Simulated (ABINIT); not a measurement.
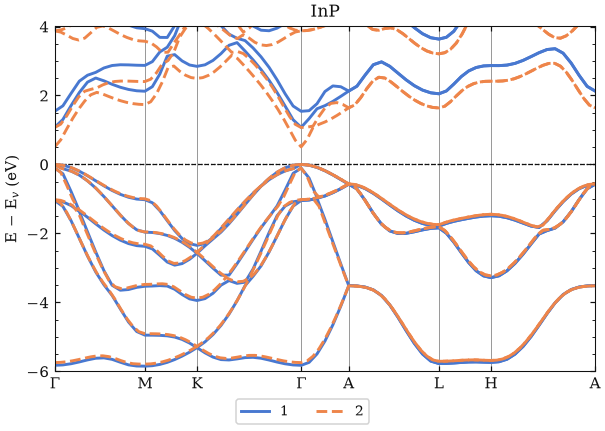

Band structures of wurtzite InP, space group P6_3mc, 4 atoms in the cell (a = 4.168 Å, c = 6.840 Å (hexagonal axes)), by two methods on the same cell. Each is counted from its own valence-band top.

**Which curve is which? The methods: WC, r2SCAN.**

1 is r2SCAN; 2 is WC. r2SCAN gives a gap of 1.08 eV along the path and WC gives a gap of 0.51 eV along the path.

Settings. r2SCAN: JTH PAW PBE v2.0, no spin polarisation, no spin-orbit coupling, 7×7×4 k mesh, 707 eV cutoff, Fermi-Dirac smearing of 0.05 eV (ABINIT). WC: JTH PAW PBE v2.0, no spin polarisation, no spin-orbit coupling, 7×7×4 k mesh, 544 eV cutoff, Fermi-Dirac smearing of 0.05 eV (ABINIT 10.8.3 (patched build)).

The PAW data sets were made with another functional. Spin-orbit coupling is left out, which matters for In. LDA, GGA and most meta-GGA functionals understate gaps. The usual form of InP is zincblende.

Wall time of the runs with 4 atoms in the input: WC band structure, 3.2 min on one thread of Arm Neoverse V1; r2SCAN band structure, 8.3 min on one thread of Intel Xeon 6975P-C (Granite Rapids). Launch command: `abinit run.abi > log 2>&1`. This isn't a like-for-like benchmark. The hosts were shared with other jobs.
